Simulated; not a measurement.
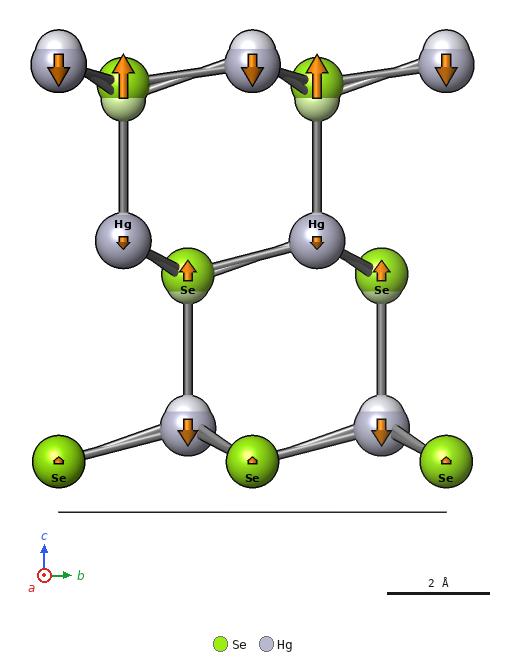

A relaxation of a slab of composition HgSe (cut from the F-43m phase). The starting structure is drawn faded, the final one solid; orange arrows show the displacements, 3 times their true length.

A ball-and-stick model of the 2 × 2 repeat of the cell, outlined in the plane, without the vacuum, seen along the a axis.

The slab is the (1 1 1) face of HgSe.

All numbers below come from DFT PBE, scalar-relativistic, plane waves, PAW.

The input:
```yaml
crystal:
  lattice:
    - [4.4266592229, 0.0, 0.0]
    - [-2.2133296114, 3.8335993409, 0.0]
    - [0.0, 0.0, 23.1322922709]
  atoms:
    - { symbol: Se, position: [0.0, 0.0, 0.3242220837] }
    - { symbol: Hg, position: [0.3333333333, 0.6666666667, 0.3632838428] }
    - { symbol: Se, position: [0.3333333333, 0.6666666667, 0.4804691204] }
    - { symbol: Hg, position: [0.6666666667, 0.3333333333, 0.5195308796] }
    - { symbol: Se, position: [0.6666666667, 0.3333333333, 0.6367161572] }
    - { symbol: Hg, position: [0.0, 0.0, 0.6757779163] }
basis:
  ecutwfc: 420
kpoints:
  mp_grid: { grid: [9, 9, 1] }
hamiltonian:
  xc: pbe
scf:
  occupations: { method: gaussian, width: 0.1 }
output:
  forces: true
  eigenvalues: true
  write_density: true
  write_potential: true
  elf: true
  volumetric_format: npy
relax:
  adjacent_minimum: "off"
  f_tol: 0.02
  max_steps: 60
efield:
  axis: 3
  dipole_correction: true
  ramp_width: 0.04
```

Command:
```bash
dft run input.yaml --threads 2 --pin off --max-ram 5632MiB --backend cpu --events-out ev --progress --plain --runs-dir out
```

> What did the optimiser do to the structure, and how much energy did it gain?

Se5 moves most relative to the layer's centre: 0.30 Å along the normal (+c). By element the largest moves are Se 0.30 Å, Hg 0.23 Å. The lattice vectors keep their values. Near-neighbour distances that change, for instance: Hg4–Se5 2.711 → 3.109 Å, Hg2–Se3 2.711 → 3.047 Å, Se5–Hg6 2.711 → 2.583 Å, Se1–Hg2 2.711 → 2.640 Å. Among the angles between lasting bonds that change: Hg4–Se5–Hg6 109.5° → 98.3°, Se5–Hg6–Se5 109.5° → 117.9°, Hg6–Se5–Hg6 109.5° → 117.9°. The energy falls by 0.334 eV per cell of the calculation in 4 accepted moves (6 points after the start). Largest force component: 0.94 eV/Å at the start, 0.0027 eV/Å at the end. The line search rejected the trial step at point 5 of the run, counted from 0. 1 step only repeated the SCF at the same geometry. The run took 100 s on 2 threads of Arm Neoverse V2, on a shared host, peak memory 0.74 GiB.
